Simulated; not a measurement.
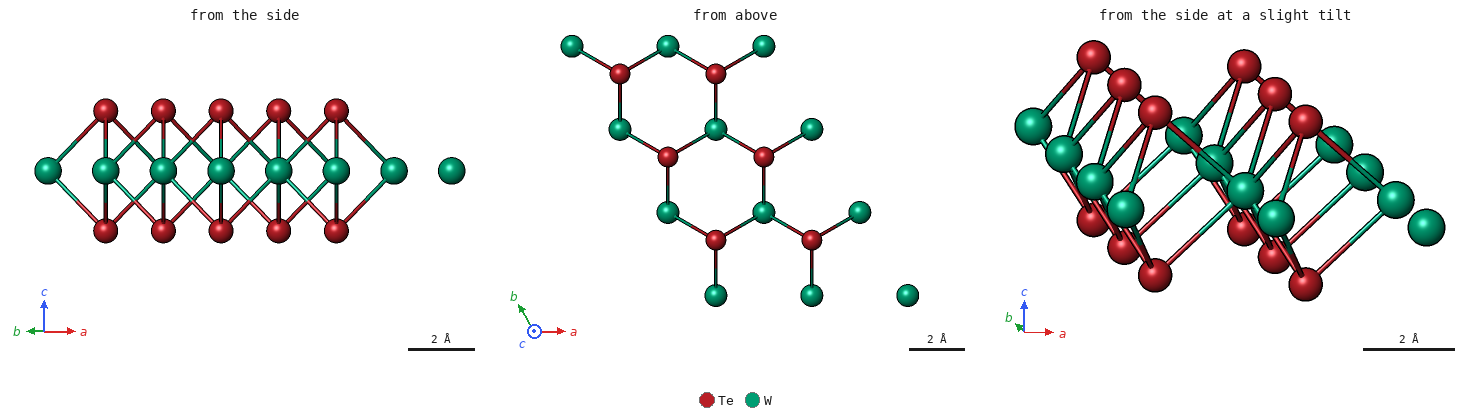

A ball-and-stick picture of a periodic sheet, seen from the side, from above and from the side at a slight tilt. The surface normal points up in side views; the vacuum is left out. 2×3 cells are drawn in the plane, with atoms at the edges repeated.

The cell holds 2 Te, 1 W.

**Are the two faces alike, and what ends them?**

The top face ends in Te, the bottom face in Te. The two faces are alike.

**How far does the slab extend along the normal?**

About 3.6 Å from the lowest to the highest atom.

**Go down through the slab and list the planes.**

Three planes: Te / W / Te.

**Describe the coordination and connectivity.**

The Te atoms are each bonded to three W in a trigonal pyramidal arrangement at about 2.7 Å. W is coordinated by six Te in a trigonal prismatic arrangement at about 2.7 Å. Not all metal-metal contacts are counted. The bonds build Te2W layers parallel to the surface.

Provenance: a structure listed in the Materials Project. The cell was then strained or its atoms displaced on purpose. The atoms were relaxed in a fixed cell with DFT PBE+D3(BJ), scalar-relativistic, plane waves, PAW.

Time and hardware: the PBE+D3(BJ) relaxation behind this (3 atoms in its input) took 88 s of wall time on one thread of Arm Neoverse V2, with a peak memory of 0.63 GiB. Command: `dft run input.yaml --threads 1 --pin off --max-ram 2560MiB --backend cpu --events-out ev --progress --plain --runs-dir out`. The host was shared, and the program was a development build.
